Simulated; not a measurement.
System: TiSi₂, space group Fddd (No. 70).

The given structure:
```xyz
6
Lattice="0.0000 4.0911 4.2480 2.3809 0.0000 4.2480 2.3809 4.0911 0.0000" Properties=species:S:1:pos:R:3 pbc="T T T"
Ti    3.5713    6.1366    6.3721
Ti    2.3809    4.0911    4.2480
Si    1.1904    0.7050    2.1240
Si    1.1904    3.3860    2.1240
Si    2.3809    1.3405    4.2480
Si    2.3809    6.8416    4.2480
```

Displacement pattern for amplitude 1 (x, y, z for each atom, in the order of the cell):
```json
{"atom": "Ti1", "x": "1.00", "y": "0.00", "z": "0.00"}
{"atom": "Ti2", "x": "-1.00", "y": "0.00", "z": "0.00"}
{"atom": "Si3", "x": "0.58", "y": "0.00", "z": "0.53"}
{"atom": "Si4", "x": "0.58", "y": "0.00", "z": "-0.53"}
{"atom": "Si5", "x": "-0.58", "y": "0.00", "z": "-0.53"}
{"atom": "Si6", "x": "-0.58", "y": "0.00", "z": "0.53"}
```

How it was computed, with an electronic-structure code: a normal mode of the cell frozen into a crystal at growing amplitude, by plane-wave density functional theory with PAW datasets, free energies less that of the undisturbed cell; scalar-relativistic. Level: PBEsol, no spin polarisation.

- wave cutoff: 420 eV
- k mesh: 14×14×14
- occupations: Gaussian
- smearing width: 0.15 eV
- k shift: (0, 0, 0) (mesh steps)
- start: relaxed

The points at mode amplitude −0.09, −0.03, 0.06 and 0.12 follow from computed ones by symmetry.

What does the calculation give for the energy change and force along the mode against mode amplitude? The mode amplitude takes the values −0.120, −0.090, −0.060, −0.030, 0.000, 0.015, 0.030, 0.045, 0.060, 0.075, 0.090, 0.105, 0.120 Å.

The energy rises on both sides of the starting structure, which is therefore the lowest of these points. The energy change is 312.3 meV/cell at mode amplitude −0.120 Å and 312.3 meV/cell at 0.120 Å; the lowest computed point is at mode amplitude 0.000 Å (0.0 meV/cell), and no other minimum shows. The force along the mode falls from 5.3 eV/Å at mode amplitude −0.120 Å to −5.3 eV/Å at 0.120 Å, and changes sign near 0.000 Å. The harmonic force constant k (E = k x²/2 near the start) is 43 eV/Å².

```tsv
mode amplitude, largest move (Å)	energy change (meV/cell)	force along the mode (eV/Å)
-0.120	312.3	5.3
-0.090	175.0	3.9
-0.060	77.6	2.6
-0.030	19.4	1.3
0.000	0.0	0.0
0.015	4.8	-0.6
0.030	19.4	-1.3
0.045	43.6	-1.9
0.060	77.6	-2.6
0.075	121.3	-3.2
0.090	175.0	-3.9
0.105	238.6	-4.6
0.120	312.3	-5.3
```

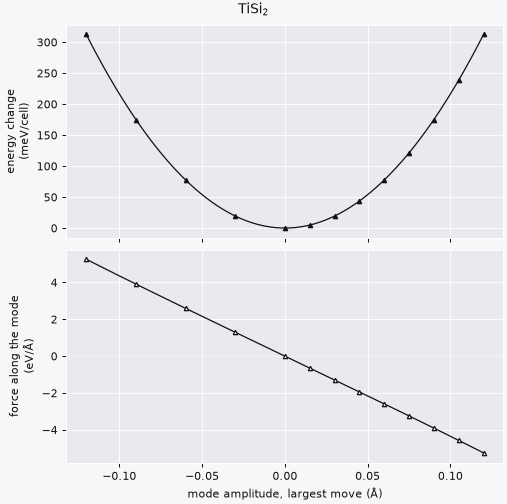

Cost: 9 of the runs behind this (PBEsol single point; inputs of 6 atoms) took 17 to 31 s of wall time each (median 25 s), on 2 threads of Intel Xeon 6975P-C (Granite Rapids). Launch command: `dft run input.yaml --threads 2 --pin off --max-ram 5120MiB --backend cpu --events-out ev --progress --plain --runs-dir out`. The hosts were shared with other jobs. The program was a development build.
